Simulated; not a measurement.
**Two runs on ZrSiO**

System: ZrSiO (6 atoms in the cell).
Method of the first run: Kohn-Sham DFT of a periodic cell, PBE, built-in PAW, no spin polarisation.

The structure derives from a Materials Project entry. Text and figures count atoms from 1; the logs count them from 0 in places.

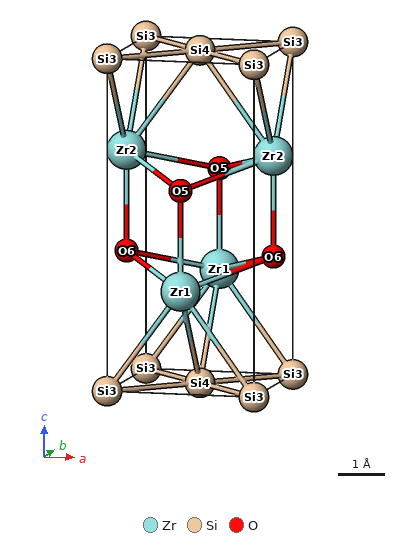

Figure 1. The structure (ball-and-stick view of the cell of the calculation, seen slightly off an axis; atoms are numbered from 1 in the order of the input).

**Input, the first run**
```yaml
crystal:
  lattice:
    - [3.31999, 0.0, 0.0]
    - [0.0, 3.31999, 0.0]
    - [0.0, 0.0, 7.351845]
  atoms:
    - { symbol: Zr, position: [0.5, 0.0, 0.30841] }
    - { symbol: Zr, position: [0.0, 0.5, 0.69159] }
    - { symbol: Si, position: [0.0, 0.0, 0.0] }
    - { symbol: Si, position: [0.5, 0.5, 0.0] }
    - { symbol: O, position: [0.5, 0.0, 0.611294] }
    - { symbol: O, position: [0.0, 0.5, 0.388706] }
hamiltonian:
  xc: pbe
  pseudopotentials: { kind: paw }
kpoints:
  mp_grid: { grid: [8, 8, 4] }
scf:
  occupations: { method: fermi_dirac, width: 0.05 }
output:
  forces: true
  stress: true
  eigenvalues: true
  write_density: true
  write_potential: true
  elf: true
  volumetric_format: npy
```

Launched with:
```bash
dft run input.yaml --threads 2 --pin off --max-ram 5120MiB --backend cpu --events-out ev --progress --plain --runs-dir out
```

Hardware: 2 threads of Arm Neoverse N1, 24 GiB of memory available, shared host.

**Output, shortened to warnings, some set-up lines, iterations and results (the first run)**
```
Basis set: ecut = 420 eV, 1609 PW (Γ), exchange–correlation on 48×48×100 points (8 copies of the dense FFT grid, shifted against one another)
Symmetry: 16 space group operations
k-points: 45 of 256
Initial density: superposition of atomic densities (neutral atoms: chi_scale 0, normalization atom), corrected by the library's trained network
[...]
SCF iter   1: F=—  HF=-10779.922055 eV  |F-HF|=—  |Δ(HF+E_count)|=         —  Δρ=5.50e-3  dr2=3.89e-2  ethr=1.77e-3  ⟨swp⟩=5.7  Hψ=5742  notcnv=0
SCF iter   2: F=—  HF=-10779.918348 eV  |F-HF|=—  |Δ(HF+E_count)|=   3.71e-3  Δρ=2.98e-3  dr2=1.13e-2  ethr=8.85e-5  ⟨swp⟩=1.7  Hψ=1690  notcnv=0  defer=8
SCF iter   3: F=—  HF=-10779.918468 eV  |F-HF|=—  |Δ(HF+E_count)|=   1.19e-4  Δρ=1.31e-3  dr2=1.63e-3  ethr=2.58e-5  ⟨swp⟩=2.5  Hψ=1650  notcnv=0  defer=8
SCF iter   4: F=—  HF=-10779.918491 eV  |F-HF|=—  |Δ(HF+E_count)|=   2.27e-5  Δρ=3.56e-4  dr2=1.68e-4  ethr=3.71e-6  ⟨swp⟩=2.0  Hψ=1727  notcnv=0  defer=8
SCF iter   5: F=—  HF=-10779.918478 eV  |F-HF|=—  |Δ(HF+E_count)|=   1.27e-5  Δρ=8.52e-5  dr2=4.38e-5  ethr=3.82e-7  ⟨swp⟩=2.8  Hψ=2284  notcnv=0  defer=8
SCF iter   6: F=—  HF=-10779.918258 eV  |F-HF|=—  |Δ(HF+E_count)|=   2.20e-4  Δρ=5.28e-5  dr2=4.27e-6  ethr=9.95e-8  ⟨swp⟩=2.3  Hψ=1673  notcnv=0  defer=9
SCF iter   7: F=—  HF=-10779.918258 eV  |F-HF|=—  |Δ(HF+E_count)|=   2.93e-7  Δρ=8.43e-6  dr2=1.40e-7  ethr=9.70e-9  ⟨swp⟩=2.1  Hψ=1757  notcnv=0  defer=9
SCF iter   8: F=-10779.918258 eV  HF=-10779.918258 eV  |F-HF|=1.10e-9  |Δ(HF+E_count)|=   5.84e-9  Δρ=1.85e-6  dr2=4.38e-9  ethr=2.27e-10  ⟨swp⟩=8.9  Hψ=7813  notcnv=0
SCF 1 converged in 8 iterations: F = -10779.918258 eV  dr2 = 4.38e-9
SCF converged after 8 iterations
Free energy (F): -10779.918258 eV
Harris-Foulkes:  -10779.918258 eV  (|F-HF|=1.10e-9)
Internal energy: -10779.911211 eV  (E = F + TS)
E sigma→0 (E₀):  -10779.914734 eV
Entropy (-TS):   -0.007047 eV (-1.174 meV/atom)
Fermi energy:    14.202887 eV
--- Per-component energies (eV) ---
  E_band       = -119.255077
  E_kinetic    = 1102.000625
  E_local      = -2258.225280  (includes V_loc(G=0)·N_el)
  E_nonlocal   = 305.191022
  E_hartree    = 818.503090
  E_xc         = -586.346722
  E_vxc        = -670.504103  (∫ρ·V_xc dr)
  E_paw        = -7248.156095  (= ΣΔE_a)
  E_vpaw       = -234.730438  (= ΣTr[D̂ρ^β])
  E_aug_tail   = 0.004906  (compensation charges beyond the density's cutoff)
  E_ewald      = -2912.882758
  E_smearing   = -0.007047  (= −TS)
  E_closure    = -0.000000  (closes the sum)
  Σ components = -10779.918258   (vs F -10779.918258, Δ=0.00e0)
--- Forces (eV/Å), atoms counted from 1 ---
  atom   1  Zr     0.00000000     0.00000000     0.13774460
  atom   2  Zr     0.00000000     0.00000000    -0.13774460
  atom   3  Si     0.00000000     0.00000000    -0.00000000
  atom   4  Si     0.00000000     0.00000000     0.00000000
  atom   5  O      0.00000000     0.00000000    -0.07825683
  atom   6  O      0.00000000     0.00000000     0.07825683
  max |Σ_I F_I| component: 0.00e0 eV/Å
--- Stress (GPa, compression-positive) ---
       -1.309389       0.000000       0.000000
        0.000000      -1.309389       0.000000
        0.000000       0.000000      -2.294380
  P = ⅓ Tr σ = -1.6377 GPa (-16.377 kbar)
```

For the second run the input was changed thus:
```diff
-    - { symbol: Zr, position: [0.5, 0.0, 0.30841] }
-    - { symbol: Zr, position: [0.0, 0.5, 0.69159] }
-    - { symbol: Si, position: [0.0, 0.0, 0.0] }
-    - { symbol: Si, position: [0.5, 0.5, 0.0] }
-    - { symbol: O, position: [0.5, 0.0, 0.611294] }
-    - { symbol: O, position: [0.0, 0.5, 0.388706] }
+    - { symbol: Zr, position: [0.509307, 4.4e-05, 0.308673] }
+    - { symbol: Zr, position: [0.011724, 0.494203, 0.687697] }
+    - { symbol: Si, position: [-0.012056, 0.008202, -0.003777] }
+    - { symbol: Si, position: [0.507719, 0.506456, 0.004912] }
+    - { symbol: O, position: [0.509114, -0.009602, 0.614516] }
+    - { symbol: O, position: [0.00294, 0.493398, 0.388155] }
-  write_density: true
-  write_potential: true
-  elf: true
-  volumetric_format: npy
```

How does the second run compare with the first run?

With the same functional and potentials, the second run lies 9.6 meV per atom higher. The largest force goes from 0.138 to 0.953 eV/Å. The number of SCF iterations is the same. The irreducible k-points go from 45 to 132. On the same kind of shared host the second run took about 3 times as long.

**Output, shortened to warnings, some set-up lines, iterations and results (the second run)**
```
Basis set: ecut = 420 eV, 1609 PW (Γ), exchange–correlation on 48×48×100 points (8 copies of the dense FFT grid, shifted against one another)
Symmetry: 1 space group operations
k-points: 132 of 256 (time reversal used)
Initial density: superposition of atomic densities (neutral atoms: chi_scale 0, normalization atom), corrected by the library's trained network
[...]
SCF iter   1: F=—  HF=-10779.864809 eV  |F-HF|=—  |Δ(HF+E_count)|=         —  Δρ=5.59e-3  dr2=4.11e-2  ethr=1.77e-3  ⟨swp⟩=5.7  Hψ=16942  notcnv=0
SCF iter   2: F=—  HF=-10779.860652 eV  |F-HF|=—  |Δ(HF+E_count)|=   4.16e-3  Δρ=2.96e-3  dr2=1.15e-2  ethr=9.35e-5  ⟨swp⟩=1.9  Hψ=5177  notcnv=0  defer=17
SCF iter   3: F=—  HF=-10779.860769 eV  |F-HF|=—  |Δ(HF+E_count)|=   1.17e-4  Δρ=1.29e-3  dr2=1.73e-3  ethr=2.61e-5  ⟨swp⟩=2.3  Hψ=4454  notcnv=0  defer=17
SCF iter   4: F=—  HF=-10779.860835 eV  |F-HF|=—  |Δ(HF+E_count)|=   6.58e-5  Δρ=3.68e-4  dr2=1.93e-4  ethr=3.92e-6  ⟨swp⟩=2.0  Hψ=5033  notcnv=0  defer=17
SCF iter   5: F=—  HF=-10779.860820 eV  |F-HF|=—  |Δ(HF+E_count)|=   1.50e-5  Δρ=9.39e-5  dr2=4.63e-5  ethr=4.38e-7  ⟨swp⟩=2.6  Hψ=6296  notcnv=0  defer=17
SCF iter   6: F=—  HF=-10779.860701 eV  |F-HF|=—  |Δ(HF+E_count)|=   1.18e-4  Δρ=6.06e-5  dr2=5.06e-6  ethr=1.05e-7  ⟨swp⟩=2.6  Hψ=5642  notcnv=0  defer=17
SCF iter   7: F=—  HF=-10779.860701 eV  |F-HF|=—  |Δ(HF+E_count)|=   1.92e-8  Δρ=5.50e-5  dr2=1.99e-6  ethr=1.15e-8  ⟨swp⟩=2.0  Hψ=5519  notcnv=0  defer=18
SCF iter   8: F=-10779.860701 eV  HF=-10779.860701 eV  |F-HF|=2.23e-8  |Δ(HF+E_count)|=   3.89e-7  Δρ=1.01e-5  dr2=7.64e-8  ethr=2.27e-10  ⟨swp⟩=3.8  Hψ=15743  notcnv=0
SCF 1 converged in 8 iterations: F = -10779.860701 eV  dr2 = 7.64e-8
SCF converged after 8 iterations
Free energy (F): -10779.860701 eV
Harris-Foulkes:  -10779.860701 eV  (|F-HF|=2.23e-8)
Internal energy: -10779.852818 eV  (E = F + TS)
E sigma→0 (E₀):  -10779.856759 eV
Entropy (-TS):   -0.007883 eV (-1.314 meV/atom)
Fermi energy:    14.273443 eV
--- Per-component energies (eV) ---
  E_band       = -119.498786
  E_kinetic    = 1102.148749
  E_local      = -2275.200078  (includes V_loc(G=0)·N_el)
  E_nonlocal   = 305.256149
  E_hartree    = 826.774763
  E_xc         = -586.323913
  E_vxc        = -670.481363  (∫ρ·V_xc dr)
  E_paw        = -7248.197715  (= ΣΔE_a)
  E_vpaw       = -234.779436  (= ΣTr[D̂ρ^β])
  E_aug_tail   = 0.004914  (compensation charges beyond the density's cutoff)
  E_ewald      = -2904.315688
  E_smearing   = -0.007883  (= −TS)
  E_closure    = -0.000000  (closes the sum)
  Σ components = -10779.860701   (vs F -10779.860701, Δ=0.00e0)
--- Forces (eV/Å), atoms counted from 1 ---
  atom   1  Zr    -0.17883046     0.01125430     0.01455770
  atom   2  Zr    -0.13727530     0.14741619     0.43251318
  atom   3  Si     0.91809859    -0.20466185     0.15244985
  atom   4  Si    -0.65655828    -0.04707430    -0.31721639
  atom   5  O     -0.05284727     0.07658900    -0.44038102
  atom   6  O      0.10742861     0.01647830     0.15815112
  max |Σ_I F_I| component: 7.44e-5 eV/Å
--- Stress (GPa, compression-positive) ---
       -1.198656      -0.023045      -0.186455
       -0.023045      -1.004743      -0.182464
       -0.186455      -0.182464      -2.405122
  P = ⅓ Tr σ = -1.5362 GPa (-15.362 kbar)
```

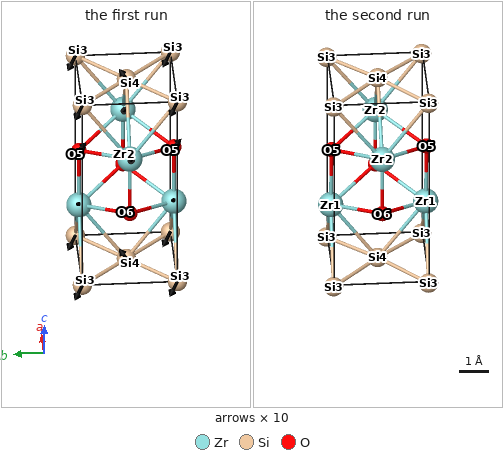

Figure 2. The two input geometries at one scale (ball-and-stick view of the cell of the calculation, seen at an oblique angle). The black arrows on the first give the shifts of the atoms relative to the cell, with their mean removed, magnified 10 times. The largest move is that of Si3, 0.070 Å. By element the largest moves are Si 0.070 Å, Zr 0.040 Å, O 0.039 Å. (The mean shift of all atoms is removed.) The cell doesn't change. Among the contacts that change: Zr1–Si3 2.810 → 2.876 Å, Zr2–Si4 2.810 → 2.871 Å, Si3–Si4 2.348 → 2.399 Å, Zr1–Si4 2.810 → 2.770 Å.

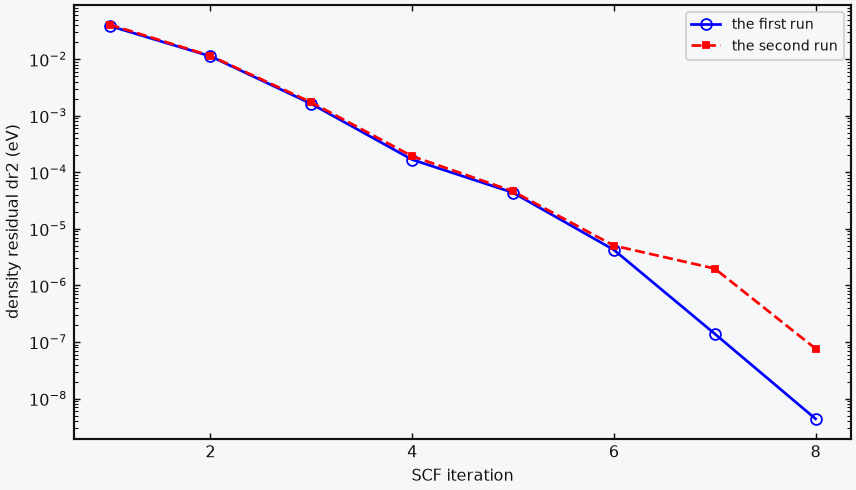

Figure 3. Convergence of the two runs: density residual dr2 against the SCF iteration. The first run takes 8 iterations in all, and the second run takes 8.

**The two runs side by side**

| quantity | the first run | the second run |
| --- | --- | --- |
| outcome | converged | converged |
| free energy per atom (eV) | −1796.6530 | −1796.6435 |
| energy per atom, smearing taken to zero (eV) | −1796.6525 | −1796.6428 |
| gap on the mesh (eV) | 0.00 | 0.00 |
| pressure (GPa) | −1.64 | −1.54 |
| largest force (eV/Å) | 0.138 | 0.953 |
| SCF iterations | 8 | 8 |
| irreducible k-points | 45 | 132 |
| plane waves at Γ | 1609 | 1609 |
| wall time (shared host) | 8.2 s | 25 s |
